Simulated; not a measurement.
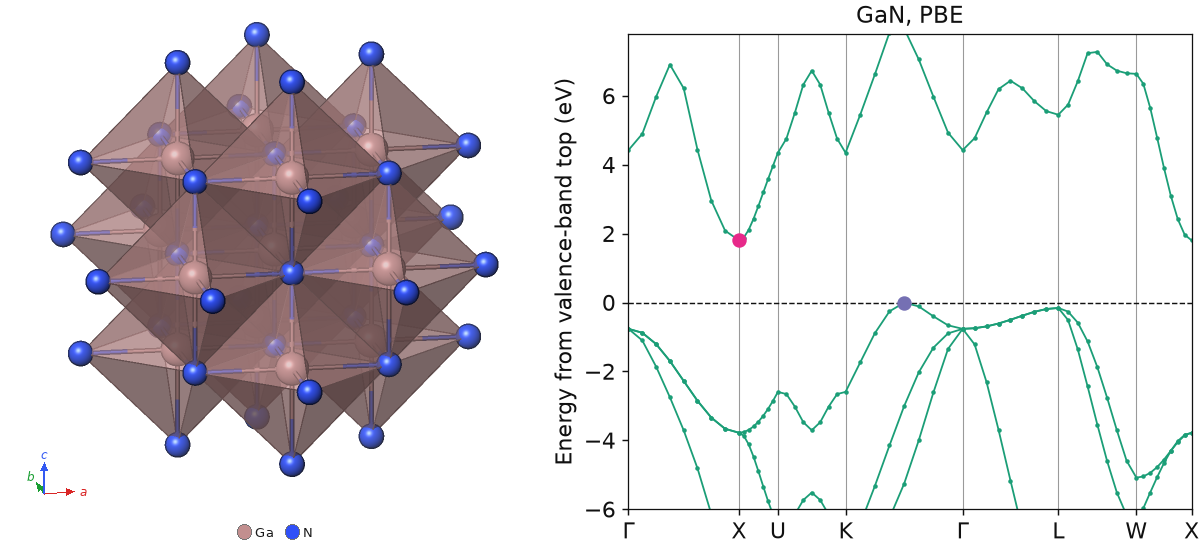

Band structure of GaN, space group Fm-3m, 2 atoms in the cell, beside the structure. Computed with an electronic-structure code: DFT, PBE, PAW with the program's default frozen-core files, scalar-relativistic, no spin polarisation, 13×13×13 k mesh, Fermi-Dirac smearing of 0.02 eV. Energies are counted from the top of the valence band. The path runs straight from each named point to the next.

A semiconductor. The gap along this path is 1.81 eV and indirect, from the valence-band top between K and Γ to the conduction-band bottom at X; the smallest direct gap is 5.19 eV, at Γ. The direct gaps are 5.59 eV at X, 11.72 eV at W and 5.61 eV at L.

The cell is at 69 GPa in this functional.

Cost: the run behind this (2 atoms in its input) took 14 s (wall time) on one thread (processor not recorded). The program was a development build.
